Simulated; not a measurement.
# BN (P6_3/mmc): relaxation of cell and ions in Python

What cell does BN (P6_3/mmc) relax to? Aim: a relaxation of cell and ions, for BN (P6_3/mmc), run from a script.

The COD entry's cell or inner coordinates are ideal or old and differ from later refinements, so a difference from it is no clean test against experiment.

Computed with an electronic-structure code, driven from Python. Level of theory: DFT PBE, plane waves, PAW.

**What was measured.**

Q: Is the gap direct or indirect, and at what energy does it appear?

A: In bulk crystals it is indirect. Photoluminescence at 8 K from crystals grown at high pressure and temperature shows phonon-assisted lines at 5.76, 5.79, 5.86 and 5.89 eV, which the authors take as proof of an indirect gap [3]. Reflectance of a bulk crystal at 10 K has a maximum at 6.1 eV, assigned to direct excitons [6]. A film laid down on sapphire by pulsed laser deposition absorbs most strongly near 214 nm at room temperature, and a Tauc plot was read as a direct gap of about 5.95 eV [8]. That reading is doubtful as a band gap, since the Tauc construction assumes band-to-band absorption without excitonic effects and the edge here is strongly excitonic. An exciton lies below the quasiparticle gap of its own kind, direct or indirect, by its binding energy, some tenths of an eV, and the phonon-assisted lines lie lower still by the energy of the emitted phonon.

Q: How wide are the valence bands?

A: Angle-resolved photoemission at 25 K, on a bulk-like flake exfoliated onto Nb-doped TiO₂, gives 6.8 eV for the π band and 19.4 eV for the π and σ bands together [5].

Q: What are the zone-centre phonon frequencies?

A: The high-frequency in-plane E₂g Raman mode lies at 1366.6 ± 0.2 cm⁻¹ as a mean over six bulk crystals [1], and at 1365.46 ± 0.04 cm⁻¹ in a floating-zone crystal of natural isotopic composition at 295 K [2]. The difference of 1.1 cm⁻¹ exceeds both stated errors and may come from spectrometer calibration. The interlayer shear mode of the same floating-zone crystal is at 51.78 ± 0.09 cm⁻¹ [2]. The infrared-active in-plane E₁u TO mode, fitted to room-temperature reflectance of three epitaxial films on sapphire between 8 and 60 nm thick, falls between 1367.15 and 1368.66 cm⁻¹ [7]; strain may contribute to this spread.

Q: How strongly do the layers bind?

A: Force microscopy on small mesas in ambient air at room temperature gives a cohesion energy of 0.326 ± 0.026 J/m² when the layers are pulled apart and 0.372 ± 0.015 J/m² when they are sheared [4]. The authors suggest that a little friction raises the shear result [4]. The first value is therefore the better one to set beside a calculated interlayer binding energy.

Q: What does pressure do?

A: Earlier work quoted in [3] found that the absorption edge moves down by 36 ± 1 meV/GPa up to 2.3 GPa. Other earlier measurements, also quoted there, show the high- and low-frequency E₂g modes rising by about 4 and 5 cm⁻¹/GPa between 0 and 11 GPa, and place the change to wurtzite BN near 13 GPa [3]. That pressure probably marks a kinetic onset on compression, so it is not a test of the enthalpy crossing between the two phases.

Sources

[1] "Raman Signature and Phonon Dispersion of Atomically Thin Boron Nitride" (2020, arXiv:2008.01656)
[2] "Growth of hexagonal BN crystals by traveling-solvent floating zone" (2024, arXiv:2412.17195)
[3] "Spontaneous emission of color centers at 4eV in hexagonal boron nitride under hydrostatic pressure" (2019, arXiv:1905.07985)
[4] "Direct measurements of interfacial adhesion in 2D materials and van der Waals heterostructures in ambient air" (2020, doi:10.1038/s41467-020-19411-7)
[5] "Electronic Structure of Exfoliated and Epitaxial Hexagonal Boron Nitride" (2018, arXiv:1807.11252)
[6] "Direct band-gap crossover in epitaxial monolayer boron nitride" (2019, doi:10.1038/s41467-019-10610-5)
[7] "Temperature induced giant shift of phonon energy in epitaxial boron nitride layers" (2022, arXiv:2204.12905)
[8] "Unidirectional domain growth of hexagonal boron nitride thin films" (2022, arXiv:2208.09469)

Compared below:

From a printed reference work, textbook, for a bulk crystal of BN: lattice constant a 2.504 Å; lattice constant c 6.6612 Å.

The results are compared with them further down.

## (1) Starting point

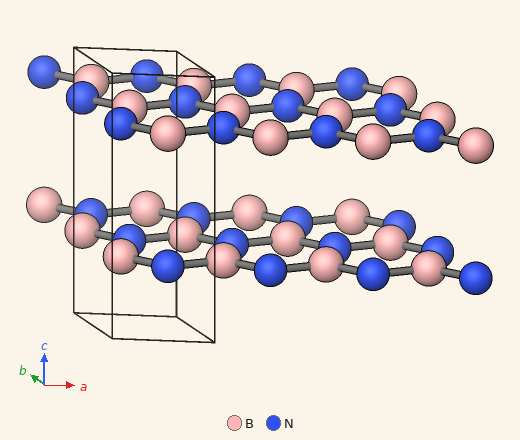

The structure that the script starts from, seen slightly off an axis (boron pink, nitrogen blue). 4×3×1 cells are drawn. Atoms on cell faces are repeated.

The script holds or builds the structure itself.

## (2) The code

File bn.py:

```python
'''Relax cell and ions of BN.'''

import argparse

import dft as az
from ase import Atoms
from ase.data import atomic_numbers
from ase.io import write
from ase.neighborlist import neighbor_list
import matplotlib.pyplot as plt
import numpy as np
import spglib

parser = argparse.ArgumentParser(description='Relax cell and ions of BN.')
parser.add_argument('--functional', default='pbe', help='exchange-correlation functional')
parser.add_argument('--cutoff-ev', type=float, default=450.0, help='plane-wave cutoff (eV)')
parser.add_argument('--mesh', type=int, nargs=3, default=[12, 12, 4], help='k-point sampling')
parser.add_argument('--occupations', default='fixed', help='how the bands are filled')
parser.add_argument('--force-tol', type=float, required=True, help='force threshold (eV/A)')
args = parser.parse_args()

def edges_and_angles(cell):
    cell = np.asarray(cell)
    a, b, c = np.linalg.norm(cell, axis=1)
    cosines = cell[1] @ cell[2] / (b * c), cell[0] @ cell[2] / (a * c), cell[0] @ cell[1] / (a * b)
    return (a, b, c, *np.degrees(np.arccos(cosines)))

xtal = (
    az.Lattice.from_parameters(2.49824, 2.49824, 6.6357, alpha=90, beta=90, gamma=120)
    .space_group(194)
    .atom('B', (1 / 3, 2 / 3, 0.25))
    .atom('N', (1 / 3, 2 / 3, 0.75))
)

# every cell quantity that the symmetry leaves free
base = (
    xtal.calculation()
    .functional(args.functional)
    .basis(args.cutoff_ev)  # cutoff of the orbital basis
    .kpoints(*args.mesh)
    .occupations(args.occupations)
    .relax(force_tolerance=args.force_tol, cell=True)  # relax until the tolerances are met
    .band_table()  # levels at the mesh points
)
steps = []


def follow(event):
    if event['event'] != 'relax_step':
        return
    row = event['data']
    steps.append(row)
    print(f'step {row["step"]:3d}  E = {row["lagrangian_ev"]:.5f} eV  largest force component = {row["allowed_force_max_ev_ang"]:.4f} eV/A  P = {row["pressure_gpa"]:.3f} GPa')


out = base.session().plan(threads=1).execute(on_event=follow)
r = out.report

first, last = steps[0], steps[-1]
symbols = [site.symbol for site in out.lattice.sites]
print(f'energy gained {first["lagrangian_ev"] - last["lagrangian_ev"]:.4f} eV in {len(steps) - 1} steps')
for label, vectors in (('before', first['cell_ang']), ('after', out.lattice.cell_ang)):
    print(label, 'a b c (A) {:.4f} {:.4f} {:.4f}  angles {:.2f} {:.2f} {:.2f}'.format(*edges_and_angles(vectors)), f' V = {abs(np.linalg.det(vectors)):.3f} A^3')
print('final stress xx yy zz (GPa, compression positive):', np.round(np.diag(r['stress_gpa']), 3) + 0.0)

relaxed = Atoms(symbols, positions=[site.position_ang for site in out.lattice.sites], cell=out.lattice.cell_ang, pbc=True)
write('relaxed.extxyz', relaxed, format='extxyz')

fractions = [site.position_frac for site in out.lattice.sites]
numbers = [atomic_numbers[s] for s in symbols]
for tolerance in (1e-3, 1e-2, 1e-1):
    print(f'space group at {tolerance} A:', spglib.get_spacegroup((out.lattice.cell_ang, fractions, numbers), symprec=tolerance))

fig, (top, bottom) = plt.subplots(2, 1, sharex=True, figsize=(4.5, 4))
top.plot([s['lagrangian_ev'] - last['lagrangian_ev'] for s in steps], 'o-')
top.set_ylabel('E - E(final) (eV)')
bottom.semilogy([max(s['allowed_force_max_ev_ang'], 1e-6) for s in steps], 's-')
bottom.set(xlabel='step', ylabel='largest force (eV/A)')
fig.tight_layout()
fig.savefig('relax.png', dpi=100)

final = Atoms(symbols, positions=last['positions_ang'], cell=out.lattice.cell_ang, pbc=True)
i, j, d = neighbor_list('ijd', final, 4.5)
print('neighbours within 1.1 times the shortest distance of each atom (A)')
for atom in range(len(final)):
    near = [m for m in np.argsort(d) if i[m] == atom]
    shell = [m for m in near if d[m] < 1.1 * d[near[0]]]
    print(f'{symbols[atom]}{atom} ({len(shell)}):', ', '.join(f'{symbols[j[m]]} {d[m]:.3f}' for m in shell))

n_atoms = len(r['lattice']['sites'])
print('F =', round(r['free_energy_ev'], 4), 'eV for', n_atoms, 'atoms')
print('E(sigma -> 0) =', round(r['energy_sigma0_ev'], 4), 'eV, TS =', round(r['entropy_ts_ev'], 5), 'eV')
print('closed by', r['closed_by'], 'after', r['n_iterations'], 'iterations')

table = np.array(r['eigenvalues_ev']) - r['fermi_energy_ev']
filling = np.array(r['occupations'])
weights = np.tile(r['kweights'], len(table) // len(r['kweights']))
print('band   lowest  highest (eV from E_F)  electrons')
for band in range(table.shape[1]):
    if table[:, band].max() > -12:
        print(f'{band + 1:4d} {table[:, band].min():8.3f} {table[:, band].max():8.3f} {weights @ filling[:, band]:18.4f}')
print('electrons counted from the table:', round(float(weights @ filling.sum(axis=1)), 5))
```

## (3) The input behind the calls

The engine receives this input:

```yaml
crystal:
  lattice:
    a: 2.49824
    b: 2.49824
    c: 6.6357
    alpha: 90.0
    beta: 90.0
    gamma: 120.0
  space_group: 194
  atoms:
    - { symbol: B, position: [0.3333333333333333, 0.6666666666666666, 0.25] }
    - { symbol: "N", position: [0.3333333333333333, 0.6666666666666666, 0.75] }
basis:
  ecutwfc: 450.0
kpoints:
  mp_grid:
    grid: [12, 12, 4]
hamiltonian:
  xc: pbe
scf:
  occupations:
    method: fixed
relax:
  f_tol: 0.03
  cell: {}
output:
  eigenvalues: true
```

## (4) The run

Started as:

```
python bn.py --force-tol 0.03
```

Standard output:

```text
step   1  E = -1084.81042 eV  largest force component = 0.0000 eV/A  P = 5.099 GPa
step   2  E = -1084.83731 eV  largest force component = 0.0000 eV/A  P = 1.769 GPa
step   3  E = -1084.84206 eV  largest force component = 0.0000 eV/A  P = -0.013 GPa
step   4  E = -1084.84194 eV  largest force component = 0.0000 eV/A  P = -0.036 GPa
step   5  E = -1084.84194 eV  largest force component = 0.0000 eV/A  P = -0.005 GPa
step   6  E = -1084.85510 eV  largest force component = 0.0000 eV/A  P = 0.498 GPa
step   7  E = -1084.85905 eV  largest force component = 0.0000 eV/A  P = 0.265 GPa
step   8  E = -1084.85904 eV  largest force component = 0.0000 eV/A  P = 0.006 GPa
step   9  E = -1084.86552 eV  largest force component = 0.0000 eV/A  P = 0.114 GPa
step  10  E = -1084.86599 eV  largest force component = 0.0000 eV/A  P = 0.056 GPa
step  11  E = -1084.86525 eV  largest force component = 0.0000 eV/A  P = -0.003 GPa
step  12  E = -1084.86845 eV  largest force component = 0.0000 eV/A  P = 0.048 GPa
step  13  E = -1084.86811 eV  largest force component = 0.0000 eV/A  P = 0.020 GPa
step  14  E = -1084.86768 eV  largest force component = 0.0000 eV/A  P = 0.001 GPa
step  15  E = -1084.86936 eV  largest force component = 0.0000 eV/A  P = 0.025 GPa
step  16  E = -1084.86907 eV  largest force component = 0.0000 eV/A  P = 0.012 GPa
step  17  E = -1084.86875 eV  largest force component = 0.0000 eV/A  P = 0.001 GPa
step  18  E = -1084.86968 eV  largest force component = 0.0000 eV/A  P = 0.013 GPa
energy gained 0.0593 eV in 17 steps
before a b c (A) 2.4982 2.4982 6.6357  angles 90.00 90.00 120.00  V = 35.866 A^3
after a b c (A) 2.5122 2.5122 8.3384  angles 90.00 90.00 120.00  V = 45.575 A^3
final stress xx yy zz (GPa, compression positive): [-0.004 -0.004  0.048]
space group at 0.001 A: P6_3/mmc (194)
space group at 0.01 A: P6_3/mmc (194)
space group at 0.1 A: P6_3/mmc (194)
neighbours within 1.1 times the shortest distance of each atom (A)
B0 (3): N 1.450, N 1.450, N 1.450
B1 (3): N 1.450, N 1.450, N 1.450
N2 (3): B 1.450, B 1.450, B 1.450
N3 (3): B 1.450, B 1.450, B 1.450
F = -1084.8697 eV for 4 atoms
E(sigma -> 0) = -1084.8697 eV, TS = 0.0 eV
closed by deck_thresholds after 5 iterations
band   lowest  highest (eV from E_F)  electrons
   3   -8.853   -4.302             2.0000
   4   -8.849   -4.198             2.0000
   5   -7.151   -1.348             2.0000
   6   -7.151   -1.348             2.0000
   7   -3.408   -0.000             2.0000
   8   -3.165    0.000             2.0000
   9    4.401    7.461             0.0000
  10    4.658    8.130             0.0000
  11    7.605   12.156             0.0000
  12    9.081   13.067             0.0000
electrons counted from the table: 16.0
```

Wall time 44 s (1 thread of Arm Neoverse V1, shared host); peak memory 0.47 GiB.

relaxed.extxyz, as written:

```xyz
4
Lattice="2.5122286534466394 2.34538076333875e-19 4.141305599893325e-17 -1.2561143267233192 2.1756538339999625 3.5787231474391766e-17 5.185938704563764e-16 8.809762033954665e-16 8.33835705971825" Properties=species:S:1:pos:R:3 pbc="T T T"
B        0.00000000       1.45043589       2.08458926
B        1.25611433       0.72521794       6.25376779
N        0.00000000       1.45043589       6.25376779
N        1.25611433       0.72521794       2.08458926
```

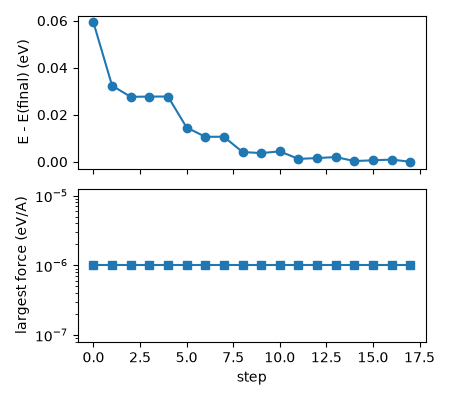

The script's own figure, relax.png.

A comment line of the script is reworded here; the code is as run.

## (5) What the engine kept of the run

From the engine's report, whether the script printed it or not:

```tsv
item	value
SCF cycles in all	95
k-points solved	57
plane waves	1019
bands	12
valence electrons	16
free energy (eV)	-1084.86968
Fermi level (eV)	2.561
lowest empty less highest filled level on the mesh, by band count (eV)	4.401
pressure (GPa; positive when compressed)	0.01
```

## (6) How the relaxation went

Step by step:

| step | E - E(step 1) (eV/cell) | largest force component (eV/Å) | pressure (GPa) | volume (Å³) |
| --- | --- | --- | --- | --- |
| 1 | 0.0000 | 0.0000 | 5.10 | 35.87 |
| 2 | -0.0269 | 0.0000 | 1.77 | 37.88 |
| 3 | -0.0316 | 0.0000 | -0.01 | 39.32 |
| 4 | -0.0315 | 0.0000 | -0.04 | 39.48 |
| 5 | -0.0315 | 0.0000 | -0.01 | 39.49 |
| 6 | -0.0447 | 0.0000 | 0.50 | 39.49 |
| 7 | -0.0486 | 0.0000 | 0.27 | 40.63 |
| 8 | -0.0486 | 0.0000 | 0.01 | 42.03 |
| 9 | -0.0551 | 0.0000 | 0.11 | 42.03 |
| 10 | -0.0556 | 0.0000 | 0.06 | 43.03 |
| 11 | -0.0548 | 0.0000 | 0.00 | 43.77 |
| 12 | -0.0580 | 0.0000 | 0.05 | 43.77 |
| 13 | -0.0577 | 0.0000 | 0.02 | 44.51 |
| 14 | -0.0573 | 0.0000 | 0.00 | 44.88 |
| 15 | -0.0589 | 0.0000 | 0.02 | 44.88 |
| 16 | -0.0586 | 0.0000 | 0.01 | 45.28 |
| 17 | -0.0583 | 0.0000 | 0.00 | 45.58 |
| 18 | -0.0593 | 0.0000 | 0.01 | 45.58 |

Step 1 is the start. Steps 6, 9, 12, 15, 18 each repeat the geometry before them on a plane-wave basis chosen anew, so the energy can jump there without any move.

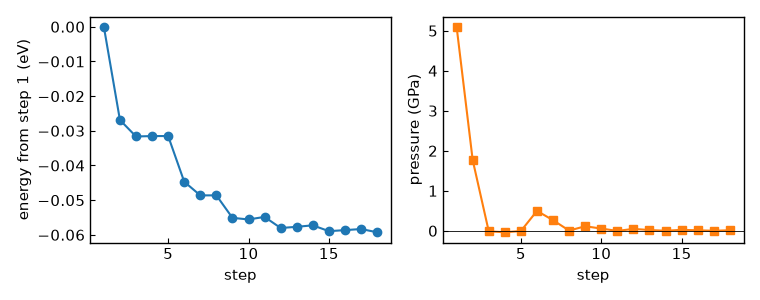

Energy and pressure along the relaxation.

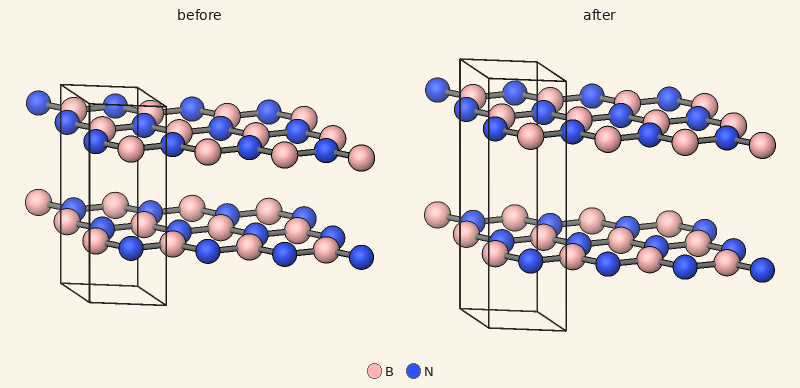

Before and after, at one scale.

|  | before | after | change |
| --- | --- | --- | --- |
| a (Å) | 2.498 | 2.512 | +0.6 % |
| b (Å) | 2.498 | 2.512 | +0.6 % |
| c (Å) | 6.636 | 8.338 | +25.7 % |
| volume (Å³/atom) | 8.97 | 11.39 | +27.1 % |
| shortest distance (Å) | 1.442 | 1.450 | +0.6 % |
| space group (0.01 Å) | P6_3/mmc | P6_3/mmc | same |

The end holds layers, chains or molecules that no bond joins, and this functional has no dispersion term, so the space between them comes out too large.

The run keeps the 24 symmetry operations of the start, so it could not have lowered the symmetry.

## (7) What came out

| quantity | value |
| --- | --- |
| free energy | -1084.8697 eV (-271.2174 eV/atom) |
| moves of the relaxation | 12 |
| energy gained (ahead of the last change of basis) | 14.6 meV/atom |
| last largest force component | 0.0000 eV/Å |
| relaxed conventional cell | a = 2.512 Å, b = 2.512 Å, c = 8.338 Å, α = 90.00°, β = 90.00°, γ = 120.00° |
| space group at the end | P6_3/mmc |

What this shows: A measured lattice constant a of BN is 2.504 Å (a printed reference work, textbook); the calculated 2.512 Å misses it by +0.3 %. Measured lattice constant c of BN: 6.6612 Å (a printed reference work, textbook). This calculation gives 8.338 Å (+25.2 %). So large a difference can come from the functional (as between layers that it hardly binds), but also from another choice of axes, another phase or a misread value. That is the cell relaxed with PBE, without thermal expansion or zero-point motion. This level has no dispersion term, which layered crystals need along their stacking axis. The volume grew by 27.1 % over 12 moves, and the space group stayed P6_3/mmc. Reading the output:
- Forces vanish by symmetry, so the ions can't move, and the end may be a saddle.
- Under fixed occupations the level called the Fermi level is the highest filled one on the SCF mesh; off the mesh a filled band can lie a little above it.
- Energies along a relaxation are free energies. Rows at an unchanged volume are solved on a plane-wave basis chosen afresh for that cell, so the energy jumps there and such rows are no steps of the walk.
- Of the deposited cell: the entry's cell lengths or inner coordinates differ somewhat from later room-temperature determinations.
- The structure is layered, and without a dispersion term the spacing of the layers is poorly determined.
